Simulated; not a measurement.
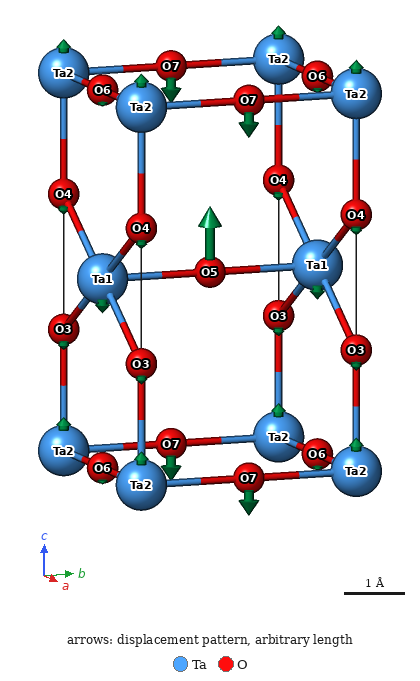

Normal modes of crystalline Ta₂O₅, space group Pmmm (No. 47), at the zone centre. The optical levels lie at 395i, 293i, 272i, 142i, 52, 93, 103, 153, 200, 208, 277, 300, 304, 381, 439, 579, 772, 871 cm⁻¹. One mode is drawn. The green arrows give the relative displacements of the atoms. Style: ball-and-stick. Shown: the cell of the calculation, slightly off an axis.

Level of theory: DFT PBEsol, scalar-relativistic, plane waves, PAW. Set-up: plane-wave cutoff 420 eV; k-point mesh 10 × 10 × 6; occupations fixed; no spin polarisation.

Frequencies are those without the non-analytic (LO–TO) term.

To which level does it belong?

Answer. The level at 208 cm⁻¹. This is the B₁u mode, optical level 10 of 18, counted from below (4 lower levels are imaginary, so the structure is unstable), infrared-active by symmetry. The O (1h) and Ta (1a) sublattices move against the O (1e) and Ta (1d) and O (2q) and O (1b) sublattices, along c; it mainly bends the O–Ta bonds; the kinetic energy is shared as Ta 54 %, O 46 %. Its infrared intensity is 0.71 (D/Å)²/amu.

Timing: the PBEsol phonon run behind this took 12 min (wall time) on 2 threads of Intel Xeon Platinum 8488C (Sapphire Rapids), with a peak memory of 3.7 GiB. Launch command: `dft run input.yaml --threads 2 --pin off --max-ram 7168MiB --backend cpu --events-out ev --progress --plain --runs-dir out`. The host was shared, so the time is rough. The program was a development build.
